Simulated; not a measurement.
```cif
data_structure
_symmetry_space_group_name_H-M 'P 1'
_symmetry_Int_Tables_number 1
_cell_length_a 8.3432
_cell_length_b 8.7025
_cell_length_c 8.7025
_cell_angle_alpha 120.000
_cell_angle_beta 90.000
_cell_angle_gamma 90.000
_cell_volume 547.20
loop_
_atom_site_label
_atom_site_type_symbol
_atom_site_fract_x
_atom_site_fract_y
_atom_site_fract_z
_atom_site_occupancy
Mn1 Mn 0.25000 0.00000 0.16667 1
B1 B 0.25000 0.50271 0.16667 1
B2 B 0.25000 0.34437 0.33792 1
B3 B 0.25000 0.17126 0.51104 1
B4 B 0.25000 0.00000 0.66937 1
B5 B 0.25000 0.82874 0.33978 1
B6 B 0.25000 0.66667 0.50000 1
B7 B 0.25000 0.49729 0.66396 1
B8 B 0.25000 0.33333 0.83333 1
B9 B 0.25000 0.17311 0.99541 1
B10 B 0.25000 0.82689 0.82230 1
B11 B 0.25000 0.65563 0.99355 1
B12 B 0.75000 0.16639 0.16667 1
B13 B 0.75000 0.66676 0.16667 1
B14 B 0.75000 0.49988 0.33331 1
B15 B 0.75000 0.33324 0.49990 1
B16 B 0.75000 0.16664 0.66655 1
B17 B 0.75000 0.00000 0.33306 1
B18 B 0.75000 0.83336 0.49990 1
B19 B 0.75000 0.66677 0.66679 1
B20 B 0.75000 0.50012 0.83343 1
B21 B 0.75000 0.33323 0.00002 1
B22 B 0.75000 0.00000 0.83343 1
B23 B 0.75000 0.83361 0.00027 1
N1 N 0.75000 0.00000 0.16667 1
N2 N 0.75000 0.50000 0.16667 1
N3 N 0.75000 0.33332 0.33333 1
N4 N 0.75000 0.16666 0.49998 1
N5 N 0.75000 0.00000 0.66666 1
N6 N 0.75000 0.83334 0.33332 1
N7 N 0.75000 0.66667 0.50000 1
N8 N 0.75000 0.50000 0.66667 1
N9 N 0.75000 0.33333 0.83333 1
N10 N 0.75000 0.16666 0.00001 1
N11 N 0.75000 0.83334 0.83335 1
N12 N 0.75000 0.66668 0.00001 1
N13 N 0.25000 0.19447 0.16667 1
N14 N 0.25000 0.66769 0.16667 1
N15 N 0.25000 0.50636 0.33418 1
N16 N 0.25000 0.33231 0.49898 1
N17 N 0.25000 0.16751 0.67303 1
N18 N 0.25000 0.00000 0.36114 1
N19 N 0.25000 0.83249 0.50552 1
N20 N 0.25000 0.66115 0.66030 1
N21 N 0.25000 0.49364 0.82781 1
N22 N 0.25000 0.33885 0.99916 1
N23 N 0.25000 0.00000 0.83435 1
N24 N 0.25000 0.80553 0.97220 1
```

Spin-polarised.

Computed with DFT PBE, scalar-relativistic, plane waves, PAW.

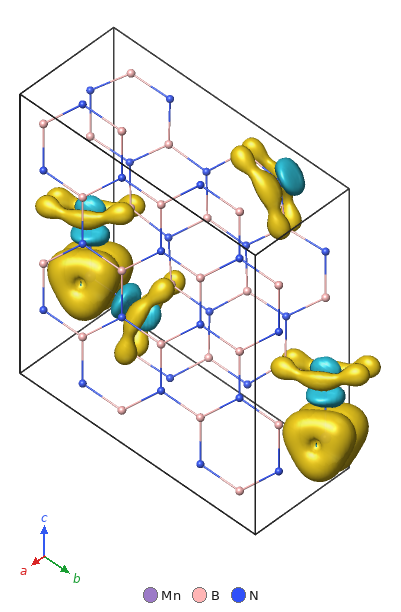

MnB23N24 (cell with a defect). Isosurfaces of the magnetisation density (up minus down) at +0.015 (yellow) and −0.015 e/Å³ (cyan), seen slightly off an axis. Sticks mark near contacts.

The density is the valence pseudo-density of a PAW calculation; it isn't the true density close to the nuclei.

**Which atoms carry the moments, and with what signs?**

The spin density sits on Mn: +1.4 μB in one cell of 48 atoms: a single local moment. The cell of the calculation (48 atoms) carries 2.0 μB of net spin moment.

Run time: a run of the PBE relaxation behind this (48 atoms in its input) took 1.9 min (wall time) on 4 threads of Arm Neoverse V1, with a peak memory of 2.1 GiB. Command: `dft run input.yaml --threads 4 --pin off --max-ram 6144MiB --backend cpu --events-out ev --progress --plain --runs-dir out`. The host was shared, so the time is rough. The program was a development build.
